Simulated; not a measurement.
AlGaN₂ (space group P-4m2, No. 115). Coordinates: the input geometry of an electronic-structure calculation (not necessarily at equilibrium).

```
Al Ga N
1.0
     3.16827    0.00000    0.00000
     0.00000    3.16827    0.00000
     0.00000    0.00000    4.46314
Al Ga N
1 1 2
Direct
  0.50000 0.50000 0.50000
  0.00000 0.00000 0.00000
  0.50000 0.00000 0.73827
  0.00000 0.50000 0.26173
```

Bonds are taken as Al–N below 2.1 Å and Ga–N below 2.2 Å; no other contact counts. Simplification: prune 0- and 1-connected atoms, fold 2-connected ones into links.

Derive the underlying net.

The result is a uninodal 4-connected, three-periodic net: Al, Ga and N are 4-connected nodes. It is the dia net, known from diamond, zinc blende and cristobalite. It is a single net, without interpenetration.

```tsv
node	links	point symbol	coordination sequence
Al, Ga and N	4	6⁶	4 12 24 42
```

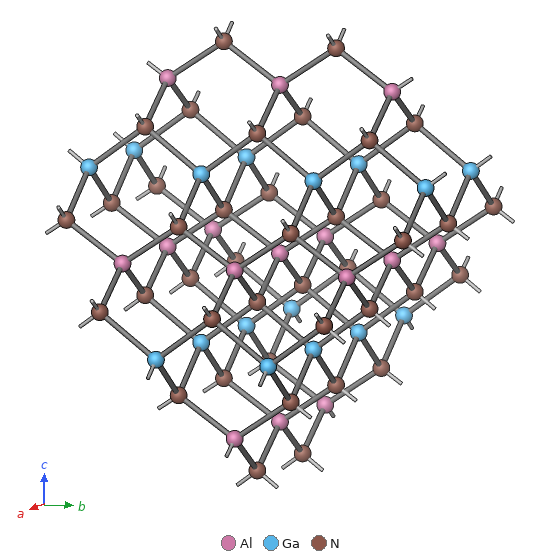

Nodes are coloured by element. Edges to nodes outside the piece are drawn as stubs.

Time and hardware: a run of the PBE single point behind this (32 atoms in its input) took 12 s of wall time on 4 threads of Arm Neoverse N1, with a peak memory of 1 GiB. The host was shared with other jobs. The program was a development build.
